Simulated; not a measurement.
# Calculations on YHg

## 1. Relaxation

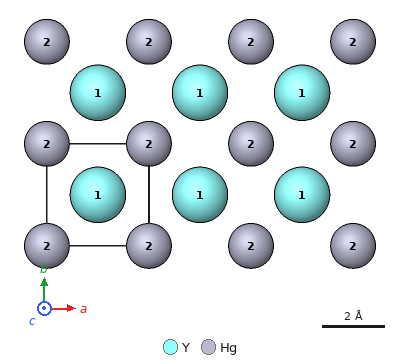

Starting structure of a crystal of YHg (set up in Pm-3m). Style: spheres-only. Shown: the cell of the calculation, repeated 3 × 2 × 1 with one cell outlined, along the c axis.

Case: relaxed at 50 GPa.

These are results of an electronic-structure code, DFT PBEsol, scalar-relativistic, plane waves, PAW, not measurements.

Input file:
```yaml
crystal:
  lattice:
    - [3.3246711979, 0.0, 0.0]
    - [0.0, 3.3246711979, 0.0]
    - [0.0, 0.0, 3.3246711979]
  atoms:
    - { symbol: "Y", position: [0.5, 0.5, 0.5] }
    - { symbol: Hg, position: [0.0, 0.0, 0.0] }
basis:
  ecutwfc: 420
kpoints:
  mp_grid: { grid: [12, 12, 12] }
hamiltonian:
  xc: pbesol
scf:
  occupations: { method: gaussian, width: 0.1 }
output:
  forces: true
  stress: true
  eigenvalues: true
relax:
  adjacent_minimum: "off"
  f_tol: 0.008
  max_steps: 50
  cell: { stress_tol: 0.08, p_target: 50.0 }
```

Launched with:
```bash
dft run input.yaml --threads 1 --pin off --max-ram 2560MiB --backend cpu --events-out ev --progress --plain --runs-dir out
```

Question: Where does the relaxation end?

Answer: No atom moves by more than 0.005 Å relative to the cell. Cell: a = b = c 3.325 → 3.282 Å (−1.3 %). Volume −3.8 %. Some distances before and after: Y1–Y1 3.325 → 3.282 Å, Y1–Hg2 2.879 → 2.843 Å. The space group stays Pm-3m (No. 221). After 2 accepted moves (4 points after the start) the energy has risen by 196 meV per atom. With the target pressure of 50 GPa, the enthalpy E + pV changes by −20.3 meV per atom. All forces vanish by symmetry, so only the cell relaxes. The pressure goes from 40.81 to 50.05 GPa. The line search rejected the trial step at point 1 of the run, counted from 0. The SCF was repeated once at an unchanged geometry on a basis and grid sized afresh for the cell, which shifted the energy by 0.2 meV per atom at most. The run took 17 s on 1 thread of Arm Neoverse V1, on a shared host, peak memory 0.35 GiB.

Step by step:

```json
{"step": "0", "E − E(0), meV/atom": "0.00", "pressure, GPa": "40.81", "volume, Å³/atom": "18.375", "note": ""}
{"step": "1", "E − E(0), meV/atom": "959.54", "pressure, GPa": "84.13", "volume, Å³/atom": "15.816", "note": "rejected"}
{"step": "2", "E − E(0), meV/atom": "169.99", "pressure, GPa": "48.85", "volume, Å³/atom": "17.765", "note": ""}
{"step": "3", "E − E(0), meV/atom": "195.99", "pressure, GPa": "50.04", "volume, Å³/atom": "17.681", "note": ""}
{"step": "4", "E − E(0), meV/atom": "196.14", "pressure, GPa": "50.05", "volume, Å³/atom": "17.681", "note": "same geometry, new basis"}
```

After the run, drawn alike:

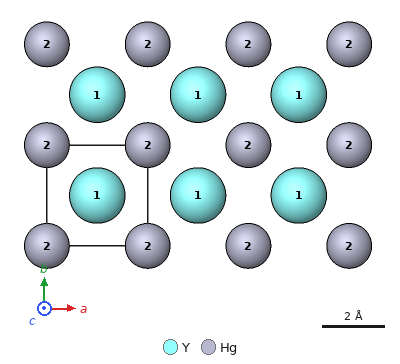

## 2. Relaxation

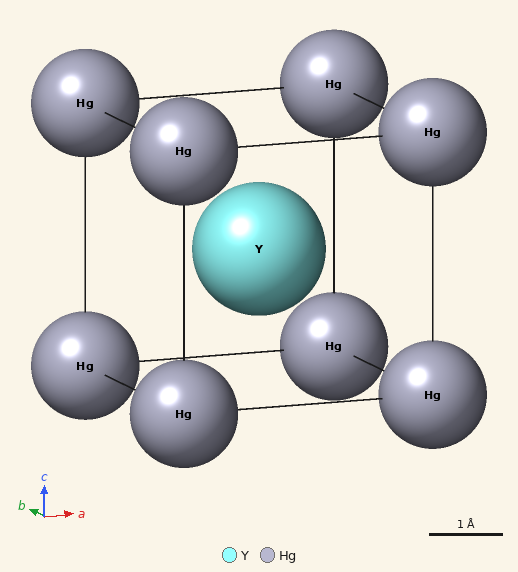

Starting structure of a crystal of YHg (set up in Pm-3m). A spheres-only model of the cell of the calculation, seen slightly off an axis.

All numbers below come from an electronic-structure code, DFT PBEsol, scalar-relativistic, plane waves, PAW.

The input:
```yaml
crystal:
  lattice:
    - [3.682, 0.0, 0.0]
    - [0.0, 3.682, 0.0]
    - [0.0, 0.0, 3.682]
  atoms:
    - { symbol: "Y", position: [0.5, 0.5, 0.5] }
    - { symbol: Hg, position: [0.0, 0.0, 0.0] }
basis:
  ecutwfc: 420
kpoints:
  mp_grid: { grid: [12, 12, 12] }
hamiltonian:
  xc: pbesol
scf:
  occupations: { method: gaussian, width: 0.1 }
output:
  forces: true
  stress: true
  eigenvalues: true
  write_density: true
  write_potential: true
  elf: true
  volumetric_format: npy
relax:
  adjacent_minimum: "off"
  f_tol: 0.005
  max_steps: 80
  cell: { stress_tol: 0.05 }
```

Launched with:
```bash
dft run input.yaml --threads 1 --pin off --max-ram 2560MiB --backend cpu --events-out ev --progress --plain --runs-dir out
```

Where does the relaxation end?

Answer. No atom moves by more than 0.005 Å relative to the cell. The drawn cell changes as follows: a = b = c 3.682 → 3.666 Å (−0.4 %); the volume changes by −1.3 %. Some distances before and after: Y1–Hg2 3.189 → 3.175 Å. The space group stays Pm-3m (No. 221). After 2 accepted moves (3 points after the start) the energy has fallen by 2.0 meV per cell of the calculation. All forces vanish by symmetry, so only the cell relaxes. The pressure goes from −0.95 to −0.01 GPa. The SCF was repeated once at an unchanged geometry on a basis and grid sized afresh for the cell, which shifted the energy by 0.1 meV per cell of the calculation at most.

Step by step:

```
step  E − E(0), meV/atom  pressure, GPa  volume, Å³/atom                      note
   0                0.00          -0.95           24.959                          
   1               -0.64           0.66           24.417                          
   2               -1.04          -0.01           24.635                          
   3               -0.99          -0.01           24.635  same geometry, new basis
```

## 3. A change

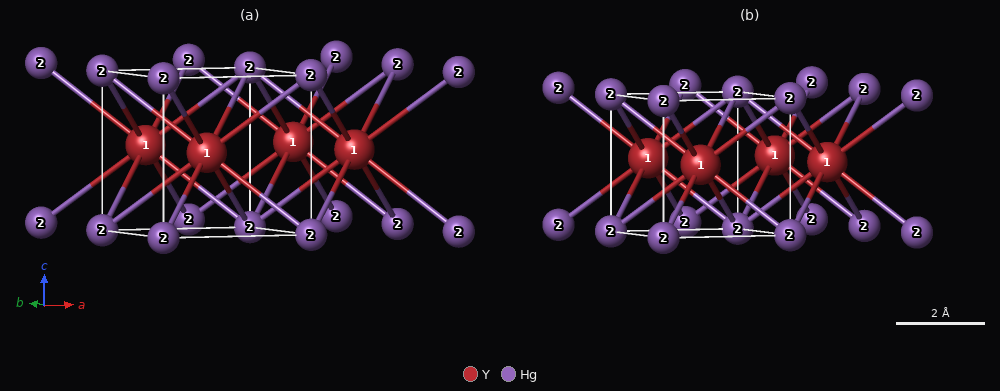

Left: crystalline YHg (set up in Pm-3m). Right: the same structure after one change, at the same scale. Style: ball-and-stick. Shown: the cell of the calculation, repeated 2 × 2 × 1 with one cell outlined, from a free direction.

Level of theory: DFT PBEsol, scalar-relativistic, plane waves, PAW. Set-up: plane-wave cutoff 420 eV; occupations gaussian; smearing width 0.1 eV; no spin polarisation. The k-mesh is chosen for each cell (12×12×12, 14×14×14).

The crystal is put under a hydrostatic pressure of 90 GPa. Cell and atoms are relaxed at that pressure.

### How do the computed properties respond?

The volume changes by −36.8 %, with a = b = c 3.666 → 3.147 Å (−14.2 %). No atom moves by more than 0.005 Å relative to the cell. Near-neighbour distances before and after: Hg–Y 3.175 → 2.725 Å. The space group stays Pm-3m (No. 221). The energy rises by 1703 meV per atom. (The two runs use different k-meshes.) Pressure: 0.0 GPa before, 90.0 GPa after.

## 4. Series

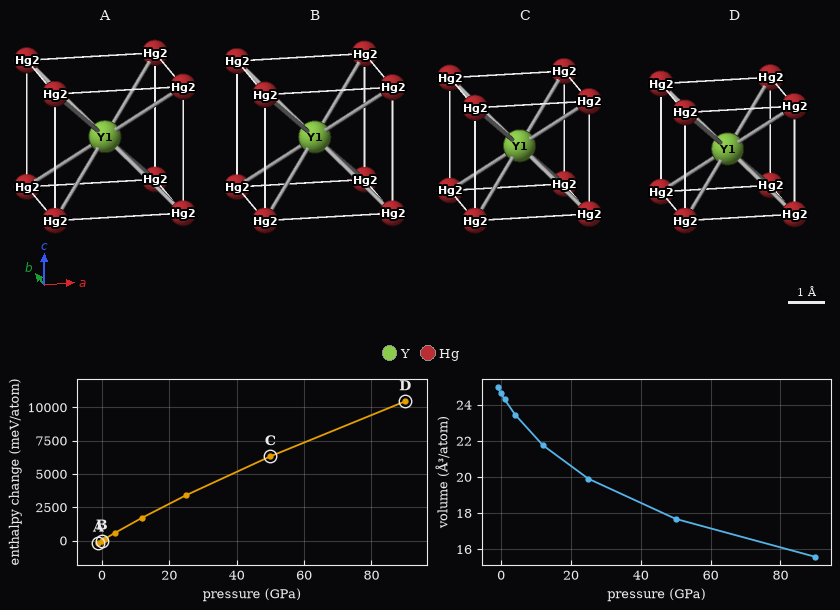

Members of a series of calculations on solid YHg (set up in Pm-3m), marked on the first curve. The picture is a ball-and-stick view of the cell of the calculation, seen slightly off an axis.

These are results of DFT PBEsol, scalar-relativistic, plane waves, PAW, not measurements. Settings: plane-wave cutoff 420 eV; occupations gaussian; smearing width 0.1 eV; no spin polarisation. The k-mesh is chosen for each cell (12×12×12, 14×14×14).

Describe the series.

Answer. The structure is relaxed at several pressures. A (pressure −1.0 GPa): enthalpy change −155 meV/atom, volume 24.98 Å³ per atom. B (pressure 0.0 GPa): enthalpy change 0.0 meV/atom, volume 24.63 Å³ per atom. C (pressure 50.0 GPa): enthalpy change 6328 meV/atom, volume 17.68 Å³ per atom. D (pressure 90.0 GPa): enthalpy change 10453 meV/atom, volume 15.58 Å³ per atom. The rest compares A with D. The volume changes by −37.6 %, with a = b = c 3.683 → 3.147 Å (−14.6 %). Among the bonded contacts that change: Hg–Y 3.189 → 2.725 Å.
